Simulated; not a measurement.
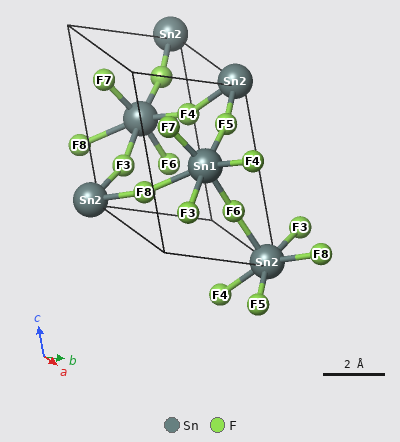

Fig. 1: The structure as given in the input (ball-and-stick view of the cell of the calculation, set on other vectors, seen slightly off an axis; bonded neighbours outside the cell are drawn too; atoms are numbered from 1 in the order of the input). An atom can appear more than once, as a periodic image.

Geometry relaxation, with input and output: SnF$_{3}$ (part 1 of 3)

The run: geometry relaxation of SnF$_{3}$ (P1, 8 atoms in the cell). Method and program: DFT, PBEsol, plane waves, PAW, no spin polarisation.

The structure derives from a Materials Project entry. Figures and captions count atoms from 1; the log counts them from 0 in places.

**The program's output**
```
Engine: dft, aarch64-unknown-linux-gnu
Pseudopotentials: kind: paw
Pseudopotential: Sn, paw, valence charge 14, recommended cutoff 420 eV (normal), Sn.paw
Pseudopotential: F, paw, valence charge 7, recommended cutoff 420 eV (normal), F.paw
Functional definition: PBEsol
  exchange = pbesol_x
  correlation = pbesol_c
Crystal: 8 atoms, lattice volume = 167.868 Å³
Basis set: ecut = 420 eV, 3287 PW (Γ), exchange–correlation on 90×90×90 points (8 copies of the dense FFT grid, shifted against one another)
Bands: 43, of which v1, the nominal top of the filled ones, is band 35 counted from 1 (34 counted from 0)
Symmetry: 1 space group operations
Space group: P1 (ITA 1), of the structure as read, at distance tolerance 5.5e-5 Å
k-points: 36 of 64 (time reversal used)
Non-local potential: Sn, projectors of the file, l = 0: 2, l = 1: 2, l = 2: 2, l = 3: 2
Non-local potential: F, projectors of the file, l = 0: 2, l = 1: 2, l = 2: 1
PAW form: soft (Blöchl's): semilocal exchange-correlation on the pseudo side does not see the compensation charge
PAW frozen core: Sn, regenerated for the run's functional, and the local potential with it (the file was generated under x = pbe(κ = 0.804, μ = 0.2195149727645171), c = pbe(β = 0.06672455060314922))
PAW frozen core: F, regenerated for the run's functional, and the local potential with it (the file was generated under x = pbe(κ = 0.804, μ = 0.2195149727645171), c = pbe(β = 0.06672455060314922))
PAW one-centre angular grid: Sn, 590 points (default); XC on 64 Gauss nodes
PAW one-centre angular grid: F, 110 points (default); XC on 64 Gauss nodes
Initial density: superposition of atomic densities (neutral atoms: chi_scale 0, normalization atom), corrected by the library's trained network
Initial wavefunctions: pseudopotential atomic-orbital guess
Functional: x = pbesol(κ = 0.804, μ = 0.12345679012345678), c = pbesol(β = 0.046)
SCF iter   1: F=—  HF=-16703.063337 eV  |F-HF|=—  |Δ(HF+E_count)|=         —  Δρ=1.11e-2  dr2=1.17e-1  ethr=1.77e-3  ⟨swp⟩=6.0  Hψ=6312  notcnv=0  defer=7
preconditioner: auto → Resta (q_TF=auto, 2.358 Å⁻¹)  ε∞=2.7  [insulator: Δε(μ)=0.341 eV  Ē_g=18.201 eV  σ=0.050 eV  W_gap=0.93  n_scr=26 (ndim 8)  ℏωp=24.0 eV  f_vac=0.348  D(μ)=0.10/eV (n_scr^D=0)  ε∞_Penn≈2.7  vacuum switching on, ρ_ref=2.4e-2 e/Å³]
SCF iter   2: F=—  HF=-16703.037112 eV  |F-HF|=—  |Δ(HF+E_count)|=   2.62e-2  Δρ=2.51e-3  dr2=6.62e-3  ethr=1.68e-4  ⟨swp⟩=2.1  Hψ=3239  notcnv=0  defer=61
SCF iter   3: F=—  HF=-16703.035890 eV  |F-HF|=—  |Δ(HF+E_count)|=   1.22e-3  Δρ=9.40e-4  dr2=9.89e-4  ethr=9.45e-6  ⟨swp⟩=2.2  Hψ=2418  notcnv=0  defer=61
SCF iter   4: F=—  HF=-16703.035635 eV  |F-HF|=—  |Δ(HF+E_count)|=   2.55e-4  Δρ=4.04e-4  dr2=1.88e-4  ethr=1.41e-6  ⟨swp⟩=2.1  Hψ=2524  notcnv=0  defer=61
SCF iter   5: F=—  HF=-16703.035627 eV  |F-HF|=—  |Δ(HF+E_count)|=   7.74e-6  Δρ=1.36e-4  dr2=2.37e-5  ethr=2.68e-7  ⟨swp⟩=2.0  Hψ=2639  notcnv=0  defer=61
SCF iter   6: F=—  HF=-16703.035719 eV  |F-HF|=—  |Δ(HF+E_count)|=   9.15e-5  Δρ=3.34e-5  dr2=1.88e-6  ethr=3.39e-8  ⟨swp⟩=2.2  Hψ=2202  notcnv=0  defer=61
SCF iter   7: F=—  HF=-16703.035720 eV  |F-HF|=—  |Δ(HF+E_count)|=   9.54e-7  Δρ=1.74e-5  dr2=4.01e-7  ethr=2.68e-9  ⟨swp⟩=2.1  Hψ=2441  notcnv=0  defer=61
SCF iter   8: F=-16703.035720 eV  HF=-16703.035720 eV  |F-HF|=3.28e-8  |Δ(HF+E_count)|=   2.02e-7  Δρ=8.29e-6  dr2=8.25e-8  ethr=1.43e-10  ⟨swp⟩=10.0  Hψ=10697  notcnv=0
SCF 1 converged in 8 iterations: F = -16703.035720 eV  dr2 = 8.25e-8
  greatest PAW one-centre occupation: 0.996 electrons in one spin orbital (limit 2), on the Sn atom at site 0 (counted from 0), in its partial waves of l = 2
relax step   1: F+E_penalty+E_count = -16703.03572012 eV  Δ(F+E_penalty+E_count) = +0.000e0 eV  max|allowed force component| = 2.211e0 eV/Å  Δτ_max = 0.0000 Å  P = -2.040 GPa  Ω = 167.868 Å³  (8 SCF iters, dr2 threshold 1.00e-7 eV, accepted)
Crystal: 8 atoms, lattice volume = 160.104 Å³
Basis set: ecut = 420 eV, 3133 PW (Γ), exchange–correlation on 90×90×90 points (8 copies of the dense FFT grid, shifted against one another)
Initial density: handed on by an earlier stage of this run
Initial wavefunctions: those handed on with the density
iter 1 solved again at ethr=8.40e-4 eV; its pass at ethr=3.10e-3 eV (dr2=5.88e-1 eV) is discarded
SCF iter   1: F=—  HF=-16704.362621 eV  |F-HF|=—  |Δ(HF+E_count)|=         —  Δρ=2.77e-2  dr2=5.91e-1  ethr=8.40e-4  ⟨swp⟩=1.8  Hψ=7425  notcnv=0
preconditioner: auto → Resta (q_TF=auto, 2.377 Å⁻¹)  ε∞=2.7  [insulator: Δε(μ)=1.402 eV  Ē_g=18.803 eV  σ=0.050 eV  W_gap=1.00  n_scr=26 (ndim 8)  ℏωp=24.6 eV  f_vac=0.336  D(μ)=0.00/eV (n_scr^D=0)  ε∞_Penn≈2.7]
SCF iter   2: F=—  HF=-16704.178759 eV  |F-HF|=—  |Δ(HF+E_count)|=   1.84e-1  Δρ=1.19e-2  dr2=7.21e-2  ethr=8.40e-4  ⟨swp⟩=3.1  Hψ=3135  notcnv=0
SCF iter   3: F=—  HF=-16704.166484 eV  |F-HF|=—  |Δ(HF+E_count)|=   1.23e-2  Δρ=3.45e-3  dr2=1.07e-2  ethr=1.03e-4  ⟨swp⟩=2.0  Hψ=2881  notcnv=0
SCF iter   4: F=—  HF=-16704.166235 eV  |F-HF|=—  |Δ(HF+E_count)|=   2.49e-4  Δρ=1.80e-3  dr2=3.41e-3  ethr=1.52e-5  ⟨swp⟩=2.0  Hψ=2636  notcnv=0
SCF iter   5: F=—  HF=-16704.165893 eV  |F-HF|=—  |Δ(HF+E_count)|=   3.42e-4  Δρ=3.47e-4  dr2=2.42e-4  ethr=4.87e-6  ⟨swp⟩=2.0  Hψ=2798  notcnv=0
SCF iter   6: F=—  HF=-16704.166091 eV  |F-HF|=—  |Δ(HF+E_count)|=   1.97e-4  Δρ=1.77e-4  dr2=3.64e-5  ethr=3.46e-7  ⟨swp⟩=2.0  Hψ=2190  notcnv=0
SCF iter   7: F=—  HF=-16704.166104 eV  |F-HF|=—  |Δ(HF+E_count)|=   1.35e-5  Δρ=9.96e-5  dr2=1.12e-5  ethr=5.19e-8  ⟨swp⟩=2.1  Hψ=2699  notcnv=0
SCF iter   8: F=-16704.166108 eV  HF=-16704.166107 eV  |F-HF|=6.91e-7  |Δ(HF+E_count)|=   3.17e-6  Δρ=2.15e-5  dr2=7.60e-7  ethr=1.14e-9  ⟨swp⟩=9.5  Hψ=11928  notcnv=0
SCF 2 converged in 8 iterations: F = -16704.166108 eV  dr2 = 7.60e-7
  greatest PAW one-centre occupation: 0.997 electrons in one spin orbital (limit 2), on the Sn atom at site 0 (counted from 0), in its partial waves of l = 2
relax step   2: F+E_penalty+E_count = -16704.16610794 eV  Δ(F+E_penalty+E_count) = -1.130e0 eV  max|allowed force component| = 1.703e0 eV/Å  Δτ_max = 0.1985 Å  P = +0.035 GPa  Ω = 160.104 Å³  energy of the carried Pulay correction = +2.597e-2 eV  (8 SCF iters, dr2 threshold 8.00e-7 eV, accepted)
[... from here on the SCF iterations and repeated set-up lines of each step are left out, up to the last step ...]
SCF 3 converged in 8 iterations: F = -16704.428400 eV  dr2 = 2.11e-7
relax step   3: F+E_penalty+E_count = -16704.42839970 eV  Δ(F+E_penalty+E_count) = -2.623e-1 eV  max|allowed force component| = 1.788e0 eV/Å  Δτ_max = 0.1932 Å  P = +3.509 GPa  Ω = 159.101 Å³  energy of the carried Pulay correction = +2.941e-2 eV  (8 SCF iters, dr2 threshold 8.00e-7 eV, accepted)
SCF 4 converged in 8 iterations: F = -16704.559469 eV  dr2 = 2.23e-7
relax step   4: F+E_penalty+E_count = -16704.55946949 eV  Δ(F+E_penalty+E_count) = -1.311e-1 eV  max|allowed force component| = 6.459e-1 eV/Å  Δτ_max = 0.0742 Å  P = -1.053 GPa  Ω = 166.373 Å³  energy of the carried Pulay correction = +4.904e-3 eV  (8 SCF iters, dr2 threshold 8.00e-7 eV, accepted)
SCF 5 converged in 8 iterations: F = -16704.537812 eV  dr2 = 1.17e-7
relax step   5: F+E_penalty+E_count = -16704.53781163 eV  Δ(F+E_penalty+E_count) = +2.166e-2 eV  max|allowed force component| = 6.707e-1 eV/Å  Δτ_max = 0.1004 Å  P = +1.715 GPa  Ω = 156.428 Å³  energy of the carried Pulay correction = +3.870e-2 eV  (8 SCF iters, dr2 threshold 8.00e-7 eV, rejected (line search))
SCF 6 converged in 12 iterations: F = -16704.631246 eV  dr2 = 8.91e-12
relax step   6: F+E_penalty+E_count = -16704.63124585 eV  Δ(F+E_penalty+E_count) = -7.178e-2 eV  max|allowed force component| = 2.239e-1 eV/Å  Δτ_max = 0.0562 Å  P = -0.247 GPa  Ω = 164.267 Å³  energy of the carried Pulay correction = +1.189e-2 eV  (12 SCF iters, accepted)
SCF 7 converged in 7 iterations: F = -16704.647303 eV  dr2 = 4.42e-7
relax step   7: F+E_penalty+E_count = -16704.64730296 eV  Δ(F+E_penalty+E_count) = -1.606e-2 eV  max|allowed force component| = 3.654e-2 eV/Å  Δτ_max = 0.1000 Å  P = -0.018 GPa  Ω = 163.597 Å³  energy of the carried Pulay correction = +1.413e-2 eV  (7 SCF iters, dr2 threshold 8.00e-7 eV, accepted)
SCF 8 converged in 6 iterations: F = -16704.648551 eV  dr2 = 3.47e-8
relax step   8: F+E_penalty+E_count = -16704.64855108 eV  Δ(F+E_penalty+E_count) = -1.248e-3 eV  max|allowed force component| = 8.887e-3 eV/Å  Δτ_max = 0.0106 Å  P = -0.009 GPa  Ω = 163.360 Å³  energy of the carried Pulay correction = +1.493e-2 eV  (6 SCF iters, dr2 threshold 8.34e-8 eV, accepted)
SCF 9 converged in 8 iterations: F = -16704.649105 eV  dr2 = 5.89e-11
relax step   9: F+E_penalty+E_count = -16704.64910540 eV  Δ(F+E_penalty+E_count) = -5.543e-4 eV  max|allowed force component| = 9.305e-3 eV/Å  Δτ_max = 0.0083 Å  P = -0.006 GPa  Ω = 163.241 Å³  energy of the carried Pulay correction = +1.533e-2 eV  (8 SCF iters, accepted)
SCF 10 converged in 9 iterations: F = -16704.650036 eV  dr2 = 6.59e-11
relax step  10: F+E_penalty+E_count = -16704.65003635 eV  Δ(F+E_penalty+E_count) = -9.310e-4 eV  max|allowed force component| = 8.641e-3 eV/Å  Δτ_max = 0.0202 Å  P = -0.004 GPa  Ω = 163.017 Å³  energy of the carried Pulay correction = +1.608e-2 eV  (9 SCF iters, accepted)
SCF 11 converged in 9 iterations: F = -16704.651293 eV  dr2 = 3.12e-11
relax step  11: F+E_penalty+E_count = -16704.65129299 eV  Δ(F+E_penalty+E_count) = -1.257e-3 eV  max|allowed force component| = 4.889e-3 eV/Å  Δτ_max = 0.0248 Å  P = -0.007 GPa  Ω = 162.689 Å³  energy of the carried Pulay correction = +1.718e-2 eV  (9 SCF iters, accepted)
SCF 12 converged in 6 iterations: F = -16704.637280 eV  dr2 = 3.80e-11
relax step  12: F+E_penalty+E_count = -16704.63728044 eV  Δ(F+E_penalty+E_count) = +1.401e-2 eV  max|allowed force component| = 5.438e-3 eV/Å  Δτ_max = 0.0000 Å  P = -0.184 GPa  Ω = 162.689 Å³  stress off target by 2.28e-1 GPa  SCF on the basis re-selected at this cell (its energy is not comparable with the rows above)  (6 SCF iters)
SCF 13 converged in 8 iterations: F = -16704.649392 eV  dr2 = 1.71e-8
relax step  13: F+E_penalty+E_count = -16704.64939152 eV  Δ(F+E_penalty+E_count) = -1.211e-2 eV  max|allowed force component| = 1.064e-1 eV/Å  Δτ_max = 0.1952 Å  P = -0.442 GPa  Ω = 159.012 Å³  energy of the carried Pulay correction = +1.156e-2 eV  (8 SCF iters, dr2 threshold 1.30e-7 eV, accepted)
SCF 14 converged in 7 iterations: F = -16704.649837 eV  dr2 = 9.49e-8
relax step  14: F+E_penalty+E_count = -16704.64983705 eV  Δ(F+E_penalty+E_count) = -4.455e-4 eV  max|allowed force component| = 7.973e-2 eV/Å  Δτ_max = 0.0757 Å  P = +0.693 GPa  Ω = 158.561 Å³  energy of the carried Pulay correction = +1.290e-2 eV  (7 SCF iters, dr2 threshold 8.00e-7 eV, rejected (line search))
SCF 15 converged in 11 iterations: F = -16704.653890 eV  dr2 = 2.36e-11
relax step  15: F+E_penalty+E_count = -16704.65388960 eV  Δ(F+E_penalty+E_count) = -4.498e-3 eV  max|allowed force component| = 6.669e-3 eV/Å  Δτ_max = 0.0220 Å  P = +0.005 GPa  Ω = 158.425 Å³  energy of the carried Pulay correction = +1.330e-2 eV  (11 SCF iters, accepted)
SCF 16 converged in 6 iterations: F = -16704.642033 eV  dr2 = 3.30e-11
relax step  16: F+E_penalty+E_count = -16704.64203302 eV  Δ(F+E_penalty+E_count) = +1.186e-2 eV  max|allowed force component| = 6.114e-3 eV/Å  Δτ_max = 0.0000 Å  P = -0.069 GPa  Ω = 158.425 Å³  stress off target by 1.01e-1 GPa  SCF on the basis re-selected at this cell (its energy is not comparable with the rows above)  (6 SCF iters)
SCF 17 converged in 7 iterations: F = -16704.644837 eV  dr2 = 5.33e-9
relax step  17: F+E_penalty+E_count = -16704.64483657 eV  Δ(F+E_penalty+E_count) = -2.804e-3 eV  max|allowed force component| = 2.967e-3 eV/Å  Δτ_max = 0.0248 Å  P = +0.001 GPa  Ω = 157.704 Å³  energy of the carried Pulay correction = +2.395e-3 eV  (7 SCF iters, dr2 threshold 2.57e-8 eV, accepted)
iter 1 solved again at ethr=9.30e-8 eV; its pass at ethr=3.10e-3 eV (dr2=6.51e-5 eV) is discarded
SCF iter   1: F=—  HF=-16704.642477 eV  |F-HF|=—  |Δ(HF+E_count)|=         —  Δρ=4.49e-5  dr2=4.46e-7  ethr=9.30e-8  ⟨swp⟩=3.3  Hψ=10979  notcnv=0
preconditioner: auto → Resta (q_TF=auto, 2.383 Å⁻¹)  ε∞=2.7  [insulator: Δε(μ)=2.792 eV  Ē_g=18.832 eV  σ=0.050 eV  W_gap=1.00  n_scr=26 (ndim 8)  ℏωp=24.7 eV  f_vac=0.333  D(μ)=0.00/eV (n_scr^D=0)  ε∞_Penn≈2.7]
SCF iter   2: F=—  HF=-16704.642565 eV  |F-HF|=—  |Δ(HF+E_count)|=   8.78e-5  Δρ=1.99e-5  dr2=1.27e-7  ethr=6.37e-10  ⟨swp⟩=2.4  Hψ=2781  notcnv=0
SCF iter   3: F=—  HF=-16704.642566 eV  |F-HF|=—  |Δ(HF+E_count)|=   9.89e-7  Δρ=8.78e-6  dr2=1.52e-8  ethr=1.81e-10  ⟨swp⟩=2.0  Hψ=2028  notcnv=0
SCF iter   4: F=—  HF=-16704.642566 eV  |F-HF|=—  |Δ(HF+E_count)|=   1.93e-7  Δρ=4.20e-7  dr2=2.35e-10  ethr=2.17e-11  ⟨swp⟩=2.0  Hψ=2788  notcnv=0
SCF iter   5: F=—  HF=-16704.642566 eV  |F-HF|=—  |Δ(HF+E_count)|=  1.89e-10  Δρ=3.45e-7  dr2=1.32e-10  ethr=1.00e-12  ⟨swp⟩=8.6  Hψ=8609  notcnv=0
SCF iter   6: F=-16704.642566 eV  HF=-16704.642566 eV  |F-HF|=7.28e-12  |Δ(HF+E_count)|=  1.09e-11  Δρ=6.37e-8  dr2=7.78e-12  ethr=1.00e-12  ⟨swp⟩=6.9  Hψ=7447  notcnv=0
SCF 18 converged in 6 iterations: F = -16704.642566 eV  dr2 = 7.78e-12
relax step  18: F+E_penalty+E_count = -16704.64256632 eV  Δ(F+E_penalty+E_count) = +2.270e-3 eV  max|allowed force component| = 2.955e-3 eV/Å  Δτ_max = 0.0000 Å  P = -0.008 GPa  Ω = 157.704 Å³  stress off target by 2.95e-2 GPa  SCF on the basis re-selected at this cell (its energy is not comparable with the rows above)  (6 SCF iters)
```

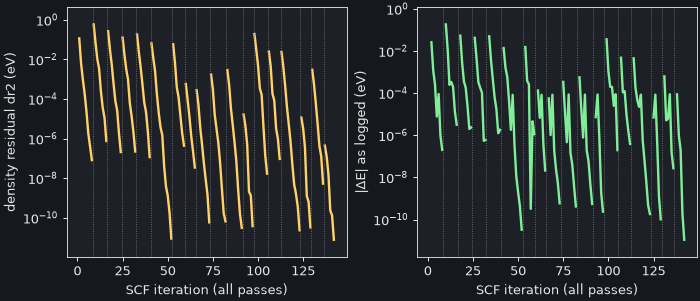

Fig. 2: Convergence of the self-consistent field: density residual dr2 and size of the energy change against the SCF iteration. The dotted lines part the SCF passes of the relaxation: geometry steps, rejected trials and re-solves on a re-selected basis. The 18 passes take 6 to 12 iterations each, 142 in all.

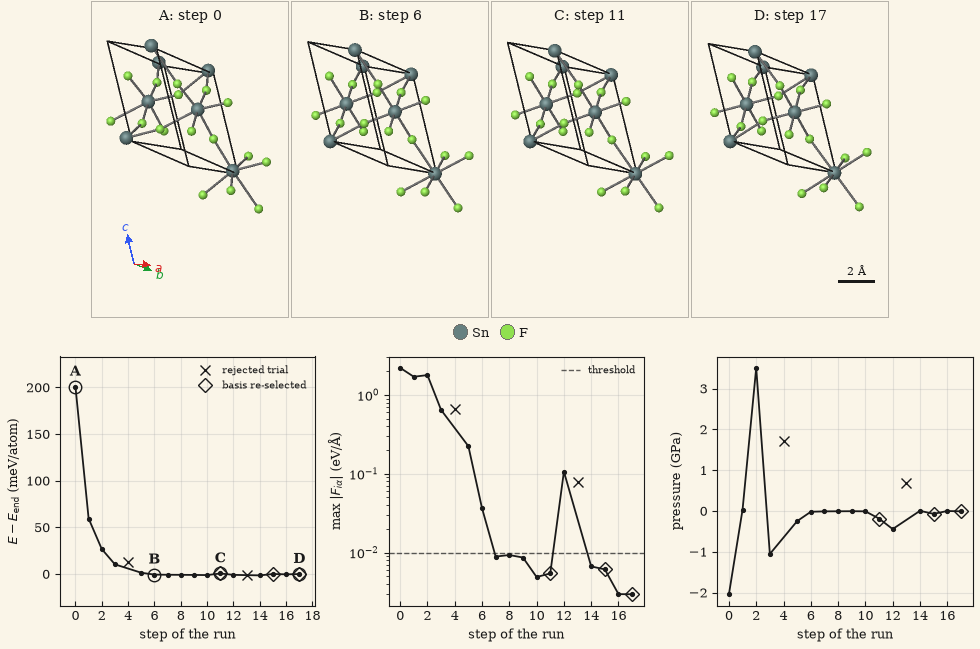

Fig. 3: Frames of the relaxation (ball-and-stick view of the reduced cell, with bonded neighbours outside it, seen at an oblique angle) above the curves, on which the letters mark them (the first geometry is step 0 here and step 1 in the log).

Time and hardware: the PBEsol relaxation behind this (8 atoms in its input) needed 2.2 min (wall time) on 4 threads of Arm Neoverse V1, with a peak memory of 0.58 GiB. Launch command: `dft run input.yaml --threads 4 --pin off --max-ram 4608MiB --backend cpu --events-out ev --progress --plain --runs-dir out`. The host was shared, so the time is rough. The program was a development build.
